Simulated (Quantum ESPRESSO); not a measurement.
## Run report: TaN, band-structure run

- system: TaN (2 atoms in the cell)
- method: Kohn-Sham DFT of a periodic cell, r2SCAN, SG15 PBE 1.2, no spin polarisation (Quantum ESPRESSO 7.5)

The structure derives from a Materials Project entry.

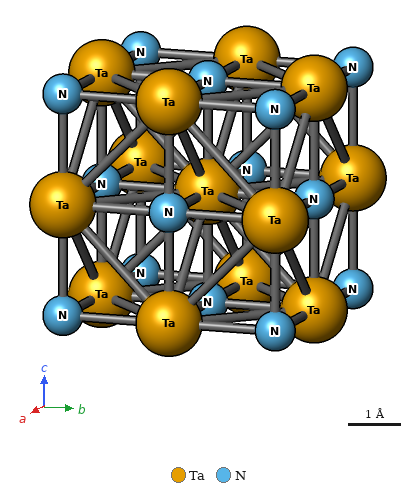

Figure 1. The structure as given in the input (ball-and-stick view of the cell 4 times as large as that of the calculation, set on its symmetry axes, seen slightly off an axis). An atom can appear more than once, as a periodic image.

Input file
```
&CONTROL
  calculation = 'scf'
  prefix = 'pwscf'
  outdir = './tmp'
  pseudo_dir = './pseudo'
  tprnfor = .true.
  tstress = .true.
  disk_io = 'low'
/
&SYSTEM
  ibrav = 0
  A = 3.12728298
  nat = 2
  ntyp = 2
  ecutwfc = 88
  nbnd = 24
  input_dft = 'r2scan'
  occupations = 'smearing'
  smearing = 'fd'
  degauss = 0.00367493
  nosym = .true.
/
&ELECTRONS
  conv_thr = 1d-08
  electron_maxstep = 120
  mixing_beta = 0.5
/
ATOMIC_SPECIES
Ta   180.9479 Ta_ONCV_PBE-1.2.upf
N     14.0070 N_ONCV_PBE-1.2.upf
CELL_PARAMETERS alat
   0.0000000000    0.7071067806    0.7071067806
   0.7071067806    0.0000000000    0.7071067806
   0.7071067806    0.7071067806    0.0000000000
ATOMIC_POSITIONS alat
Ta     0.7071067806    0.7071067806    0.7071067806
N      0.0000000000    0.0000000000    0.0000000000
K_POINTS automatic
8 8 8 0 0 0
```

File bands.in
```
&CONTROL
  calculation = 'bands'
  prefix = 'pwscf'
  outdir = './tmp'
  pseudo_dir = './pseudo'
  disk_io = 'low'
  verbosity = 'high'
/
&SYSTEM
  ibrav = 0
  A = 3.12728298
  nat = 2
  ntyp = 2
  ecutwfc = 88
  nbnd = 24
  input_dft = 'r2scan'
  occupations = 'smearing'
  smearing = 'fd'
  degauss = 0.00367493
  nosym = .true.
/
&ELECTRONS
  conv_thr = 1d-08
  electron_maxstep = 120
  mixing_beta = 0.5
  diago_full_acc = .true.
  startingwfc = 'random'
/
ATOMIC_SPECIES
Ta   180.9479 Ta_ONCV_PBE-1.2.upf
N     14.0070 N_ONCV_PBE-1.2.upf
CELL_PARAMETERS alat
   0.0000000000    0.7071067806    0.7071067806
   0.7071067806    0.0000000000    0.7071067806
   0.7071067806    0.7071067806    0.0000000000
ATOMIC_POSITIONS alat
Ta     0.7071067806    0.7071067806    0.7071067806
N      0.0000000000    0.0000000000    0.0000000000
K_POINTS crystal
60
 0.0000000000  0.0000000000  0.0000000000 1
 0.0625000000  0.0000000000  0.0625000000 1
 0.1250000000  0.0000000000  0.1250000000 1
 0.1875000000  0.0000000000  0.1875000000 1
 0.2500000000  0.0000000000  0.2500000000 1
 0.3125000000  0.0000000000  0.3125000000 1
 0.3750000000  0.0000000000  0.3750000000 1
 0.4375000000  0.0000000000  0.4375000000 1
 0.5000000000  0.0000000000  0.5000000000 1
 0.5000000000  0.0625000000  0.5625000000 1
 0.5000000000  0.1250000000  0.6250000000 1
 0.5000000000  0.1875000000  0.6875000000 1
 0.5000000000  0.2500000000  0.7500000000 1
 0.4375000000  0.3125000000  0.7500000000 1
 0.3750000000  0.3750000000  0.7500000000 1
 0.3375000000  0.3375000000  0.6750000000 1
 0.3000000000  0.3000000000  0.6000000000 1
 0.2625000000  0.2625000000  0.5250000000 1
 0.2250000000  0.2250000000  0.4500000000 1
 0.1875000000  0.1875000000  0.3750000000 1
 0.1500000000  0.1500000000  0.3000000000 1
 0.1125000000  0.1125000000  0.2250000000 1
 0.0750000000  0.0750000000  0.1500000000 1
 0.0375000000  0.0375000000  0.0750000000 1
 0.0000000000  0.0000000000  0.0000000000 1
 0.0625000000  0.0625000000  0.0625000000 1
 0.1250000000  0.1250000000  0.1250000000 1
 0.1875000000  0.1875000000  0.1875000000 1
 0.2500000000  0.2500000000  0.2500000000 1
 0.3125000000  0.3125000000  0.3125000000 1
 0.3750000000  0.3750000000  0.3750000000 1
 0.4375000000  0.4375000000  0.4375000000 1
 0.5000000000  0.5000000000  0.5000000000 1
 0.5250000000  0.4500000000  0.5250000000 1
 0.5500000000  0.4000000000  0.5500000000 1
 0.5750000000  0.3500000000  0.5750000000 1
 0.6000000000  0.3000000000  0.6000000000 1
 0.6250000000  0.2500000000  0.6250000000 1
 0.5833333333  0.2500000000  0.6666666667 1
 0.5416666667  0.2500000000  0.7083333333 1
 0.5000000000  0.2500000000  0.7500000000 1
 0.5000000000  0.2857142857  0.7142857143 1
 0.5000000000  0.3214285714  0.6785714286 1
 0.5000000000  0.3571428571  0.6428571429 1
 0.5000000000  0.3928571429  0.6071428571 1
 0.5000000000  0.4285714286  0.5714285714 1
 0.5000000000  0.4642857143  0.5357142857 1
 0.5000000000  0.5000000000  0.5000000000 1
 0.4821428571  0.4821428571  0.5357142857 1
 0.4642857143  0.4642857143  0.5714285714 1
 0.4464285714  0.4464285714  0.6071428571 1
 0.4285714286  0.4285714286  0.6428571429 1
 0.4107142857  0.4107142857  0.6785714286 1
 0.3928571429  0.3928571429  0.7142857143 1
 0.3750000000  0.3750000000  0.7500000000 1
 0.6250000000  0.2500000000  0.6250000000 1
 0.5937500000  0.1875000000  0.5937500000 1
 0.5625000000  0.1250000000  0.5625000000 1
 0.5312500000  0.0625000000  0.5312500000 1
 0.5000000000  0.0000000000  0.5000000000 1
```

Machine: 1 thread of Arm Neoverse V2, 24 GiB of memory available, shared host.

Launch command:
```bash
OMP_NUM_THREADS=1 pw.x -in pw.in > pw.out
OMP_NUM_THREADS=1 pw.x -in bands.in > bands.out
```

Output
```
This program is part of the open-source Quantum ESPRESSO suite
     for quantum simulation of materials; please cite
         "P. Giannozzi et al., J. Phys.:Condens. Matter 21 395502 (2009);
         "P. Giannozzi et al., J. Phys.:Condens. Matter 29 465901 (2017);
         "P. Giannozzi et al., J. Chem. Phys. 152 154105 (2020);
          URL
     in publications or presentations arising from this work. More details at

     IMPORTANT: XC functional enforced from input :
     Exchange-correlation= R2SCAN
                           (   0   0   0   0   0 497 498)
     Any further DFT definition will be discarded
     Please, verify this is what you really want

     G-vector sticks info
     --------------------
     sticks:   dense  smooth     PW     G-vecs:    dense   smooth      PW
     Sum         847     847    253                16361    16361    2741

     Using Slab Decomposition

     bravais-lattice index     =            0
     lattice parameter (alat)  =       5.9097  a.u.
     unit-cell volume          =     145.9430 (a.u.)^3
     number of atoms/cell      =            2
     number of atomic types    =            2
     number of electrons       =        32.00
     number of Kohn-Sham states=           24
     kinetic-energy cutoff     =      88.0000  Ry
     charge density cutoff     =     352.0000  Ry
     scf convergence threshold =      1.0E-08
     mixing beta               =       0.5000
     number of iterations used =            8  plain     mixing
     Exchange-correlation= R2SCAN
                           (   0   0   0   0   0 497 498)

     celldm(1)=   5.909708  celldm(2)=   0.000000  celldm(3)=   0.000000
     celldm(4)=   0.000000  celldm(5)=   0.000000  celldm(6)=   0.000000

     crystal axes: (cart. coord. in units of alat)
               a(1) = (   0.000000   0.707107   0.707107 )
               a(2) = (   0.707107   0.000000   0.707107 )
               a(3) = (   0.707107   0.707107   0.000000 )

     reciprocal axes: (cart. coord. in units 2 pi/alat)
               b(1) = ( -0.707107  0.707107  0.707107 )
               b(2) = (  0.707107 -0.707107  0.707107 )
               b(3) = (  0.707107  0.707107 -0.707107 )

     PseudoPot. # 1 for Ta read from file:
     Ta_ONCV_PBE-1.2.upf
     Pseudo is Norm-conserving, Zval = 27.0
     Generated using ONCVPSP code by D. R. Hamann
     Using radial grid of  602 points,  8 beta functions with:
                l(1) =   0
                l(2) =   0
                l(3) =   1
                l(4) =   1
                l(5) =   2
                l(6) =   2
                l(7) =   3
                l(8) =   3

     PseudoPot. # 2 for N  read from file:
     N_ONCV_PBE-1.2.upf
     Pseudo is Norm-conserving, Zval =  5.0
     Generated using ONCVPSP code by D. R. Hamann
     Using radial grid of  602 points,  4 beta functions with:
                l(1) =   0
                l(2) =   0
                l(3) =   1
                l(4) =   1

     atomic species   valence    mass     pseudopotential
     Ta               27.00   180.94790     Ta( 1.00)
     N                 5.00    14.00700     N ( 1.00)

     No symmetry found

   Cartesian axes

     site n.     atom                  positions (alat units)
         1        Ta     tau(   1) = (   0.7071068   0.7071068   0.7071068  )
         2        N      tau(   2) = (   0.0000000   0.0000000   0.0000000  )

     number of k points=   260  Fermi-Dirac smearing, width (Ry)=  0.0037

     Number of k-points >= 100: set verbosity='high' to print them.

     Dense  grid:    16361 G-vectors     FFT dimensions: (  36,  36,  36)

     WARNING: libxc functional with ID  497 depends
      on external parameters: check the user_guide of
      QE if you need to modify them or to check their
      default values.

     WARNING: libxc functional with ID  498 depends
      on external parameters: check the user_guide of
      QE if you need to modify them or to check their
      default values.

     Initial potential from superposition of free atoms

     starting charge      31.9080, renormalised to      32.0000
     Starting wfcs are random

     Self-consistent Calculation

     iteration #  1     ecut=    88.00 Ry     beta= 0.50
     Davidson diagonalization with overlap
     ethr =  1.00E-02,  avg # of iterations =  8.8

     total energy              =    -515.07344274 Ry
     estimated scf accuracy    <      58.37732309 Ry

     iteration #  2     ecut=    88.00 Ry     beta= 0.50
     Davidson diagonalization with overlap
     ethr =  1.00E-02,  avg # of iterations =  1.0

     total energy              =    -515.33141458 Ry
     estimated scf accuracy    <      19.11082956 Ry

     iteration #  3     ecut=    88.00 Ry     beta= 0.50
     Davidson diagonalization with overlap
     ethr =  1.00E-02,  avg # of iterations =  1.0

     total energy              =    -515.32919970 Ry
     estimated scf accuracy    <       2.11361532 Ry

     iteration #  4     ecut=    88.00 Ry     beta= 0.50
     Davidson diagonalization with overlap
     ethr =  6.61E-03,  avg # of iterations =  1.0

     total energy              =    -515.43325838 Ry
     estimated scf accuracy    <       0.02413393 Ry

     iteration #  5     ecut=    88.00 Ry     beta= 0.50
     Davidson diagonalization with overlap
     ethr =  7.54E-05,  avg # of iterations =  1.8

     total energy              =    -515.43429116 Ry
     estimated scf accuracy    <       0.00442987 Ry

     iteration #  6     ecut=    88.00 Ry     beta= 0.50
     Davidson diagonalization with overlap
     ethr =  1.38E-05,  avg # of iterations =  1.5

     total energy              =    -515.43426415 Ry
     estimated scf accuracy    <       0.00318766 Ry

     iteration #  7     ecut=    88.00 Ry     beta= 0.50
     Davidson diagonalization with overlap
     ethr =  9.96E-06,  avg # of iterations =  1.0

     total energy              =    -515.43430700 Ry
     estimated scf accuracy    <       0.00009124 Ry

     iteration #  8     ecut=    88.00 Ry     beta= 0.50
     Davidson diagonalization with overlap
     ethr =  2.85E-07,  avg # of iterations =  1.1

     total energy              =    -515.43430763 Ry
     estimated scf accuracy    <       0.00000138 Ry

     iteration #  9     ecut=    88.00 Ry     beta= 0.50
     Davidson diagonalization with overlap
     ethr =  4.32E-09,  avg # of iterations =  1.8

     total energy              =    -515.43430772 Ry
     estimated scf accuracy    <       0.00000019 Ry

     iteration # 10     ecut=    88.00 Ry     beta= 0.50
     Davidson diagonalization with overlap
     ethr =  5.93E-10,  avg # of iterations =  1.6

     total energy              =    -515.43430774 Ry
     estimated scf accuracy    <       0.00000002 Ry

     iteration # 11     ecut=    88.00 Ry     beta= 0.50
     Davidson diagonalization with overlap
     ethr =  7.66E-11,  avg # of iterations =  1.0

     total energy              =    -515.43430774 Ry
     estimated scf accuracy    <       0.00000001 Ry

     iteration # 12     ecut=    88.00 Ry     beta= 0.50
     Davidson diagonalization with overlap
     ethr =  4.05E-11,  avg # of iterations =  1.0

     End of self-consistent calculation

     Number of k-points >= 100: set verbosity='high' to print the bands.

     the Fermi energy is    30.2742 ev

!    total energy              =    -515.43430774 Ry
     estimated scf accuracy    <          1.5E-09 Ry
     smearing contrib. (-TS)   =      -0.00057305 Ry
     internal energy E=F+TS    =    -515.43373469 Ry

     The total energy is F=E-TS. E is the sum of the following terms:
     one-electron contribution =    -122.20892067 Ry
     hartree contribution      =     100.29474716 Ry
     xc contribution           =     -44.68035949 Ry
     ewald contribution        =    -448.83920169 Ry

     convergence has been achieved in  12 iterations

     Forces acting on atoms (cartesian axes, Ry/au):

     atom    1 type  1   force =     0.00000656   -0.00000094    0.00000240
     atom    2 type  2   force =    -0.00000656    0.00000094   -0.00000240

     Total force =     0.000010     Total SCF correction =     0.000001
     SCF correction compared to forces is large: reduce conv_thr to get better values

     Computing stress (Cartesian axis) and pressure

          total   stress  (Ry/bohr**3)                   (kbar)     P=     -159.01
  -0.00108090  -0.00000000  -0.00000000         -159.01       -0.00       -0.00
  -0.00000000  -0.00108089  -0.00000000           -0.00     -159.01       -0.00
  -0.00000000  -0.00000000  -0.00108089           -0.00       -0.00     -159.00

=------------------------------------------------------------------------------=
   JOB DONE.
=------------------------------------------------------------------------------=
```

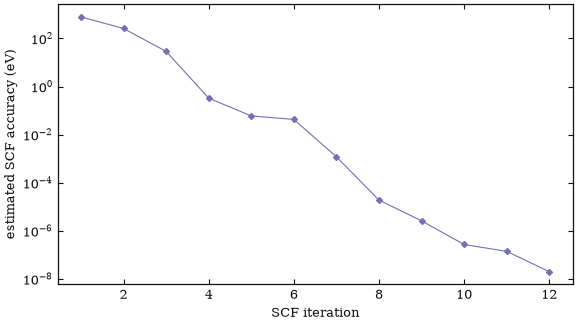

Figure 2. Convergence of the self-consistent field: estimated SCF accuracy against the iteration. The field takes 12 iterations in all.

Summary

```json
{"quantity": "outcome", "value": "converged"}
{"quantity": "space group (tolerance 0.01 Å)", "value": "Fm-3m (225)"}
{"quantity": "electrons treated", "value": "32"}
{"quantity": "free energy", "value": "−7012.8410 eV"}
{"quantity": "Fermi energy", "value": "30.274 eV"}
{"quantity": "gap on the k-point mesh", "value": "none (metallic)"}
{"quantity": "pressure", "value": "−15.90 GPa"}
{"quantity": "largest force (length of the vector)", "value": "under 0.001 eV/Å"}
{"quantity": "wall time", "value": "12 min"}
{"quantity": "peak memory", "value": "0.24 GiB"}
```

Further notes kept with the run: potentials made for another functional. Notes on the run: SCF correction compared to forces is large. Points of doubt noted for this run: potentials made for another functional. Spin–orbit coupling is left out, which matters for Ta. The cell is under a tension of 15.9 GPa at this level, so it is not at its equilibrium volume.
